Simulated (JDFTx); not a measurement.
## Electronic-structure run of BeSe

System: BeSe (F-43m, 2 atoms in the cell).
Method: Kohn-Sham DFT of a periodic cell, LDA, SG15-PBE-1.2, no spin polarisation (JDFTx 1.7.0 (patched build)).

The structure derives from an entry of the Crystallography Open Database.

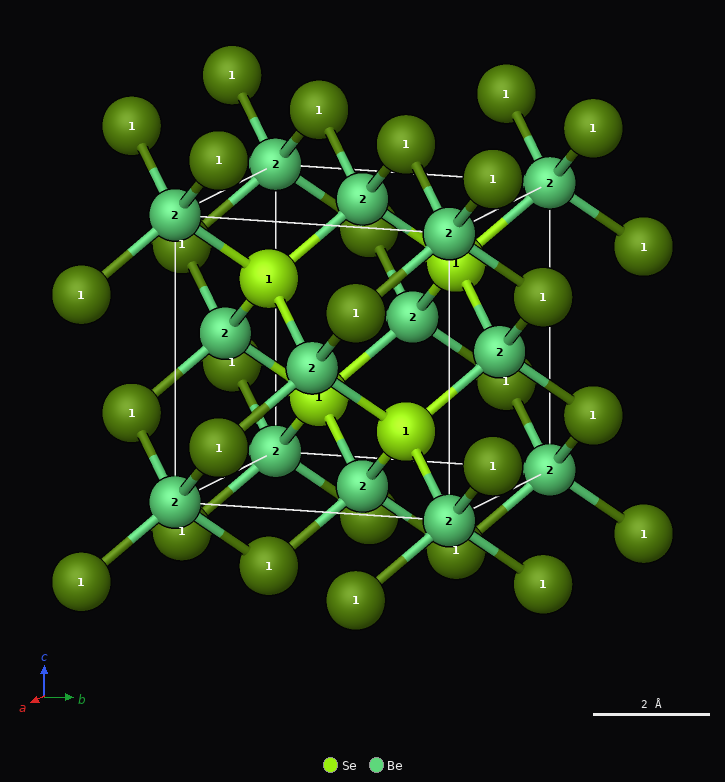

The structure as given in the input (ball-and-stick view of the cell 4 times as large as that of the calculation, set on its symmetry axes, seen slightly off an axis; neighbours outside the cell are drawn fainter; atoms are numbered from 1 in the order of the input). An atom can appear more than once, as a periodic image.

## The input
```
lattice \
    0.0000000000     4.7904557259     4.7904557259 \
    4.7904557259     0.0000000000     4.7904557259 \
    4.7904557259     4.7904557259     0.0000000000
coords-type Cartesian
ion Se     7.1856835889     7.1856835889     7.1856835889 1
ion Be     0.0000000000     0.0000000000     0.0000000000 1

ion-species pseudo/Se.upf
ion-species pseudo/Be.upf
elec-cutoff 40 320
elec-ex-corr lda-PW
elec-smearing Fermi 0.0018374661
elec-n-bands 10
electronic-minimize nIterations 30 energyDiffThreshold 1e-06
davidson-band-ratio 1.3
forces-output-coords Cartesian
include path.kpoints
symmetries none
fix-electron-density run.$VAR

dump-name bands.$VAR
dump End Ecomponents EigStats BandEigs Kpoints Forces
```

## File path.kpoints
```
kpoint +0.0000000000 +0.0000000000 +0.0000000000 0.020000000000
kpoint +0.0714285714 +0.0000000000 +0.0714285714 0.020000000000
kpoint +0.1428571429 +0.0000000000 +0.1428571429 0.020000000000
kpoint +0.2142857143 +0.0000000000 +0.2142857143 0.020000000000
kpoint +0.2857142857 +0.0000000000 +0.2857142857 0.020000000000
kpoint +0.3571428571 +0.0000000000 +0.3571428571 0.020000000000
kpoint +0.4285714286 +0.0000000000 +0.4285714286 0.020000000000
kpoint +0.5000000000 +0.0000000000 +0.5000000000 0.020000000000
kpoint +0.5000000000 +0.0833333333 +0.5833333333 0.020000000000
kpoint +0.5000000000 +0.1666666667 +0.6666666667 0.020000000000
kpoint +0.5000000000 +0.2500000000 +0.7500000000 0.020000000000
kpoint +0.4375000000 +0.3125000000 +0.7500000000 0.020000000000
kpoint +0.3750000000 +0.3750000000 +0.7500000000 0.020000000000
kpoint +0.3281250000 +0.3281250000 +0.6562500000 0.020000000000
kpoint +0.2812500000 +0.2812500000 +0.5625000000 0.020000000000
kpoint +0.2343750000 +0.2343750000 +0.4687500000 0.020000000000
kpoint +0.1875000000 +0.1875000000 +0.3750000000 0.020000000000
kpoint +0.1406250000 +0.1406250000 +0.2812500000 0.020000000000
kpoint +0.0937500000 +0.0937500000 +0.1875000000 0.020000000000
kpoint +0.0468750000 +0.0468750000 +0.0937500000 0.020000000000
kpoint +0.0000000000 +0.0000000000 +0.0000000000 0.020000000000
kpoint +0.0833333333 +0.0833333333 +0.0833333333 0.020000000000
kpoint +0.1666666667 +0.1666666667 +0.1666666667 0.020000000000
kpoint +0.2500000000 +0.2500000000 +0.2500000000 0.020000000000
kpoint +0.3333333333 +0.3333333333 +0.3333333333 0.020000000000
kpoint +0.4166666667 +0.4166666667 +0.4166666667 0.020000000000
kpoint +0.5000000000 +0.5000000000 +0.5000000000 0.020000000000
kpoint +0.5250000000 +0.4500000000 +0.5250000000 0.020000000000
kpoint +0.5500000000 +0.4000000000 +0.5500000000 0.020000000000
kpoint +0.5750000000 +0.3500000000 +0.5750000000 0.020000000000
kpoint +0.6000000000 +0.3000000000 +0.6000000000 0.020000000000
kpoint +0.6250000000 +0.2500000000 +0.6250000000 0.020000000000
kpoint +0.5625000000 +0.2500000000 +0.6875000000 0.020000000000
kpoint +0.5000000000 +0.2500000000 +0.7500000000 0.020000000000
kpoint +0.5000000000 +0.2916666667 +0.7083333333 0.020000000000
kpoint +0.5000000000 +0.3333333333 +0.6666666667 0.020000000000
kpoint +0.5000000000 +0.3750000000 +0.6250000000 0.020000000000
kpoint +0.5000000000 +0.4166666667 +0.5833333333 0.020000000000
kpoint +0.5000000000 +0.4583333333 +0.5416666667 0.020000000000
kpoint +0.5000000000 +0.5000000000 +0.5000000000 0.020000000000
kpoint +0.4791666667 +0.4791666667 +0.5416666667 0.020000000000
kpoint +0.4583333333 +0.4583333333 +0.5833333333 0.020000000000
kpoint +0.4375000000 +0.4375000000 +0.6250000000 0.020000000000
kpoint +0.4166666667 +0.4166666667 +0.6666666667 0.020000000000
kpoint +0.3958333333 +0.3958333333 +0.7083333333 0.020000000000
kpoint +0.3750000000 +0.3750000000 +0.7500000000 0.020000000000
kpoint +0.6250000000 +0.2500000000 +0.6250000000 0.020000000000
kpoint +0.5833333333 +0.1666666667 +0.5833333333 0.020000000000
kpoint +0.5416666667 +0.0833333333 +0.5416666667 0.020000000000
kpoint +0.5000000000 +0.0000000000 +0.5000000000 0.020000000000
```

Hardware: 1 thread of Intel Xeon (Granite Rapids), 32 GiB of memory available, shared host.

Launched with:
```bash
jdftx -c 1 -i bands.in -o bands.out
```

## What the program printed
```
*************** JDFTx 1.7.0 (patched build) ***************

Input parsed successfully to the following command list (including defaults):
[... the input with its defaults ...]

---------- Initializing the Grid ----------
R =
[            0      4.79046      4.79046  ]
[      4.79046            0      4.79046  ]
[      4.79046      4.79046            0  ]
unit cell volume = 219.867
G =
[  -0.655802   0.655802   0.655802  ]
[   0.655802  -0.655802   0.655802  ]
[   0.655802   0.655802  -0.655802  ]
Minimum fftbox size, Smin = [  56  56  56  ]
Chosen fftbox size, S = [  56  56  56  ]

---------- Initializing tighter grid for wavefunction operations ----------
R =
[            0      4.79046      4.79046  ]
[      4.79046            0      4.79046  ]
[      4.79046      4.79046            0  ]
unit cell volume = 219.867
G =
[  -0.655802   0.655802   0.655802  ]
[   0.655802  -0.655802   0.655802  ]
[   0.655802   0.655802  -0.655802  ]
Minimum fftbox size, Smin = [  40  40  40  ]
Chosen fftbox size, S = [  40  40  40  ]

---------- Exchange Correlation functional ----------
Initalized Slater LDA exchange.
Initalized Perdew-Wang LDA correlation.

---------- Setting up pseudopotentials ----------
Width of ionic core gaussian charges (only for fluid interactions / plotting) set to 0

Reading pseudopotential file 'pseudo/Se.upf':
  'Se' pseudopotential, 'PBE' functional
  WARNING: this pseudopotential is for another kind of functional than that of the calculation, 'lda-PW'.
  Generated using ONCVPSP code by D. R. Hamann
  6 valence electrons, 0 orbitals, 6 projectors, 602 radial grid points, with lMax = 2
  Core radius for overlap checks: 2.56 bohrs.

Reading pseudopotential file 'pseudo/Be.upf':
  'Be' pseudopotential, 'PBE' functional
  WARNING: this pseudopotential is for another kind of functional than that of the calculation, 'lda-PW'.
  Generated using ONCVPSP code by D. R. Hamann
  4 valence electrons, 0 orbitals, 4 projectors, 602 radial grid points, with lMax = 1
  Core radius for overlap checks: 1.95 bohrs.

Initialized 2 species with 2 total atoms.

Folded 50 k-points by 1x1x1 to 50 k-points.

---------- Setting up k-points, bands, fillings ----------
No reducable k-points.
Computing the number of bands and number of electrons
Calculating initial fillings.
nElectrons:  10.000000   nBands: 10   nStates: 50

----- Setting up reduced wavefunction bases (one per k-point) -----
average nbasis = 2656.900 , ideal nbasis = 2656.712

---------- Setting up ewald sum ----------
Optimum gaussian width for ewald sums = 2.175742 bohr.
Real space sum over 1331 unit cells with max indices [  5  5  5  ]
Reciprocal space sum over 2197 terms with max indices [  6  6  6  ]

---------- Allocating electronic variables ----------
Reading n from file 'run.n' ... done
Initializing wave functions:  (No orbitals for LCAO)  bandwidth-limited random numbers

----------- Band structure minimization -------------
Minimization will be done independently for each quantum number.

---- Minimization of quantum number:     0  [ +0.0000000 +0.0000000 +0.0000000 ]  0.040000000 ----
BandDavidson: Iter:   0  Eband: +0.167035059301922
BandDavidson: Iter:   1  Eband: +0.033718003745537  dEband: -1.333171e-01
BandDavidson: Iter:   2  Eband: -0.022246192667761  dEband: -5.596420e-02
BandDavidson: Iter:   3  Eband: -0.030382389419911  dEband: -8.136197e-03
[... 697 lines of inner loops ...]
BandDavidson: Iter:  19  Eband: -0.025121551909128  dEband: -1.063649e-06
BandDavidson: Iter:  20  Eband: -0.025122159380016  dEband: -6.074709e-07
BandDavidson: Converged (dEband<1.000000e-06)
	FillingsUpdate:  mu: +0.263045492  nElectrons: 10.000000

Dumping 'bands.eigStats' ...
	eMin: -3.406625 at state 19 ( [ +0.046875 +0.046875 +0.093750 ] spin 0 )
	HOMO: +0.220562 at state 0 ( [ +0.000000 +0.000000 +0.000000 ] spin 0 )
	mu  : +0.263045
	LUMO: +0.303334 at state 7 ( [ +0.500000 +0.000000 +0.500000 ] spin 0 )
	eMax: +0.768133 at state 7 ( [ +0.500000 +0.000000 +0.500000 ] spin 0 )
	HOMO-LUMO gap: +0.082772
	Optical gap  : +0.163223 at state 0 ( [ +0.000000 +0.000000 +0.000000 ] spin 0 )
Done!
```

## Results in brief

| quantity | value |
| --- | --- |
| outcome | converged |
| space group (tolerance 0.01 Å) | F-43m (216) |
| electrons treated | 10 |
| gap on the band path | 2.25 eV |
| wall time | 11 s |
| peak memory | 0.08 GiB |

## Notes

Notes on the run: WARNING: this pseudopotential is for another kind of functional than that of the calculation, 'lda-PW'.
